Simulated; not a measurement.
System: Ge₂Sb₂Te₅, space group P-3m1 (No. 164), 9 atoms in the cell.

```yaml
crystal:
  lattice:
    - [4.22693, 0.00000, 0.00000]
    - [-2.11347, 3.66063, 0.00000]
    - [0.00000, 0.00000, 18.31746]
  atoms:
    - { symbol: Ge, position: [0.00000, 0.00000, 0.32931] }
    - { symbol: Ge, position: [0.00000, 0.00000, 0.67069] }
    - { symbol: Sb, position: [0.33333, 0.66667, 0.11087] }
    - { symbol: Sb, position: [0.66667, 0.33333, 0.88913] }
    - { symbol: Te, position: [0.00000, 0.00000, 0.00000] }
    - { symbol: Te, position: [0.33333, 0.66667, 0.79411] }
    - { symbol: Te, position: [0.66667, 0.33333, 0.20589] }
    - { symbol: Te, position: [0.33333, 0.66667, 0.40572] }
    - { symbol: Te, position: [0.66667, 0.33333, 0.59428] }
```

Level of theory: DFT r2SCAN, scalar-relativistic, plane waves, PAW, no spin polarisation, 12×12×2 k mesh, 500 eV cutoff.

What Bader charges does it give?

The Bader charges are Sb +0.56 e, Ge +0.36 e and Te from −0.49 to −0.34 e. Summed over the cell, Sb gives up most (1.1 e) and Te takes most (1.9 e).

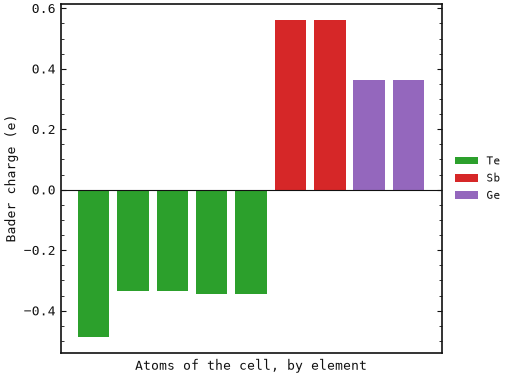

Bader charges of the atoms (positive: electrons lost).

Time and hardware: the r2SCAN single point behind this (9 atoms in its input) took 9.1 min of wall time on 2 threads of Intel Xeon at 2.5 GHz (Skylake/Cascade Lake), with a peak memory of 2.8 GiB. The host was shared, so the time is rough. The program was a development build.
